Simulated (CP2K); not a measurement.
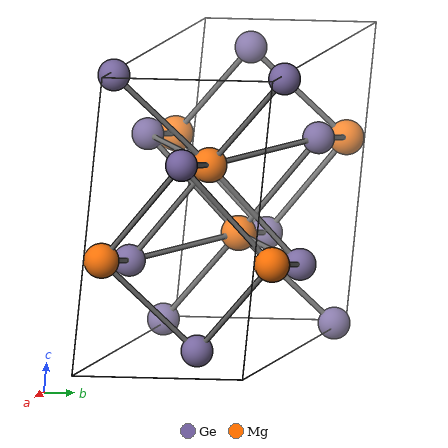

System: MgGe₂, space group C2/m (No. 12). The picture shows the conventional cell.

Starting cell:
```xyz
6
Lattice="5.8231 0.0000 0.0000 4.6478 3.5080 0.0000 -3.0510 -1.0222 6.0078" Properties=species:S:1:pos:R:3 pbc="T T T"
Ge    4.6458    1.5565    1.7640
Ge    2.7742    0.9294    4.2438
Ge    6.2120    2.0812    5.9203
Ge    1.2080    0.4047    0.0875
Mg    7.4713    2.5031    2.0982
Mg   -0.0513   -0.0172    3.9095
```

Computed with CP2K 2026.2: DFT in Gaussian orbitals with a plane-wave density, no spin polarisation; energies at scaled volumes of the given cell, shape and fractions fixed, counted from the fit's minimum, third-order Birch-Murnaghan fit. Level: PBE.

```
         setting                                                                                                                    value
          k mesh                                                                                                                    8×8×5
     occupations                                                                                                              Fermi–Dirac
  smearing width                                                                                                                  0.05 eV
      potentials                                                                                              GTH PBE with UZH TZVP basis
  density cutoff                                                                                                                 19050 eV
program settings  ngrids 4, rel cutoff ry 60, cutoff ry 1400, basis sets Ge TZVP-MOLOPT-PBE-GTH-q4, basis sets Mg TZVP-MOLOPT-PBE-GTH-q10
```

Describe the result: the energy and pressure against volume. The volume takes the values 19.23, 19.64, 20.05, 20.45, 20.86, 21.27, 21.68 Å³/atom.

A third-order Birch–Murnaghan fit gives V0 = 20.79 Å³/atom, B0 = 52.2 GPa and B′ = 4.3. The energy is 21.94 meV/atom at volume 19.23 Å³/atom and 5.81 meV/atom at 21.68 Å³/atom; the lowest computed point is at volume 20.86 Å³/atom (0.04 meV/atom), and no other minimum shows. The pressure falls from 4.83 GPa at volume 19.23 Å³/atom to −2.01 GPa at 21.68 Å³/atom, and changes sign near 20.79 Å³/atom.

```tsv
volume (Å³/atom)	energy (meV/atom)	pressure (GPa)
19.23	21.94	4.83
19.64	11.51	3.37
20.05	4.61	2.06
20.45	0.90	0.87
20.86	0.04	-0.19
21.27	1.77	-1.14
21.68	5.81	-2.01
```

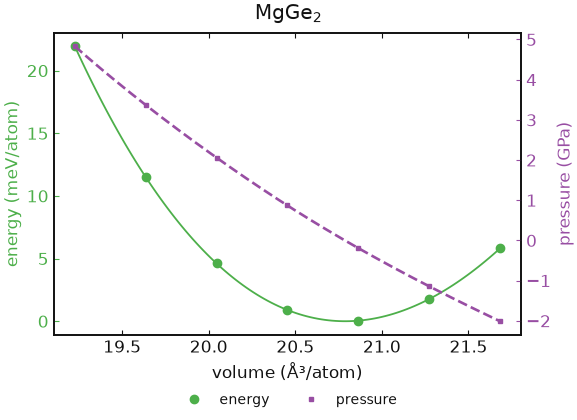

Note: the atomic fractions, and in a volume scan the shape, are frozen while scaling, which makes layered, chain and framework solids too stiff.

The PBE equation of state behind this (6 atoms in its input) took 25 min (wall time) on one thread of AMD EPYC 7R43 (Zen 3). The host was shared, so the time is rough.
